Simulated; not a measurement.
Here is a crystal structure:

```cif
data_structure
_symmetry_space_group_name_H-M 'P 1'
_symmetry_Int_Tables_number 1
_cell_length_a 3.9622
_cell_length_b 3.9622
_cell_length_c 3.7967
_cell_angle_alpha 90.000
_cell_angle_beta 90.000
_cell_angle_gamma 90.000
_cell_volume 59.60
loop_
_atom_site_label
_atom_site_type_symbol
_atom_site_fract_x
_atom_site_fract_y
_atom_site_fract_z
_atom_site_occupancy
Sr1 Sr 0.00000 0.00000 0.00000 1
Ti1 Ti 0.50000 0.50000 0.50000 1
O1 O 0.00000 0.50000 0.50000 1
O2 O 0.50000 0.00000 0.50000 1
O3 O 0.50000 0.50000 0.00000 1
```

Question: What does this file describe?

Answer: It has the composition SrTiO3. Space group P4/mmm (No. 123), lattice primitive tetragonal. With Z = 1, the cell contains 1 Sr, 1 Ti, 3 O. The polyhedra are TiO6 octahedra; they share corners. Each Sr has twelve O in a cuboctahedral arrangement at 2.74 to 2.80 Å. Ti is surrounded by six O in an octahedral arrangement at 1.90 to 1.98 Å. The coordination shell of O holds four Sr and two Ti in a distorted octahedral arrangement (2.74 to 2.80 Å to Sr, 1.90 to 1.98 Å to Ti). The bonds build a three-dimensional framework.

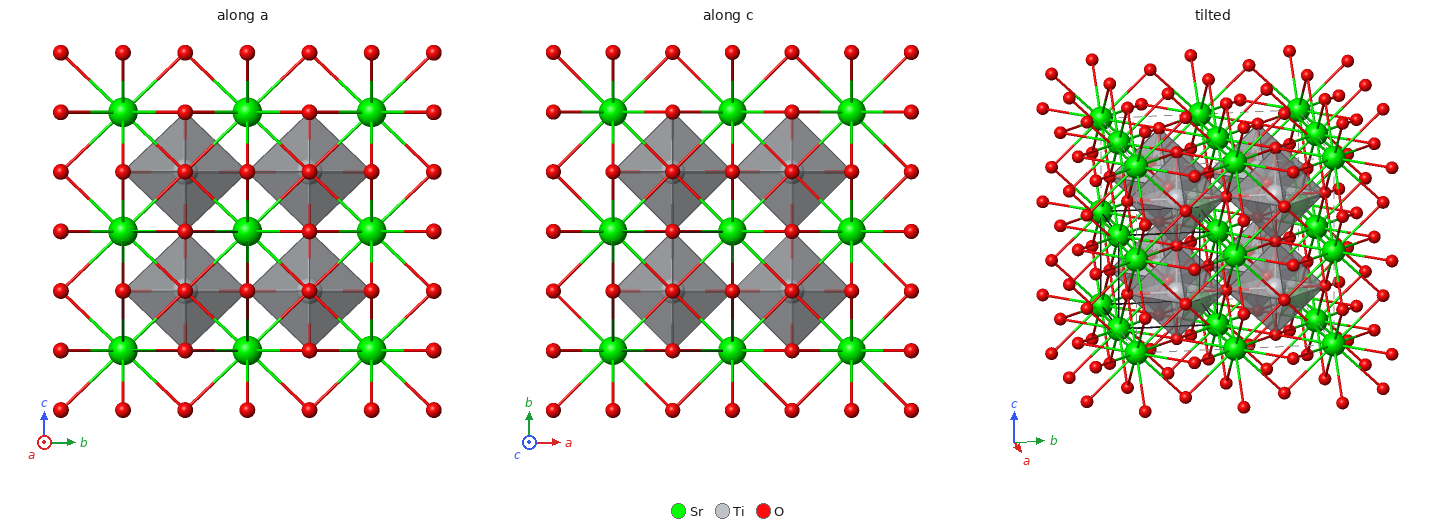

Structure drawing (polyhedral), viewed along the a axis, along the c axis and slightly off an axis. A 2×2×2 array of cells is drawn; the conventional unit cell has the solid edges. Some neighbours outside the box are added. Colours: strontium green, titanium light grey, oxygen red.

The structure was taken from a structure based on an entry of the Materials Project. The cell was then strained or its atoms displaced on purpose. An electronic-structure calculation with the program was run on it.

At this level of theory the cell isn't at rest (stretched, at -7 GPa), so its distances can differ from those at equilibrium, the more so the softer the solid.

Cost: the LDA single point behind this (5 atoms in its input) needed 4 s on 4 threads of Intel Xeon Platinum 8375C (Ice Lake), with a peak memory of 0.47 GiB. Launch command: `dft run input.yaml --threads 4 --pin off --max-ram 8192MiB --backend cpu --events-out ev --progress --plain --runs-dir out`. The host was shared, and the program was a development build.
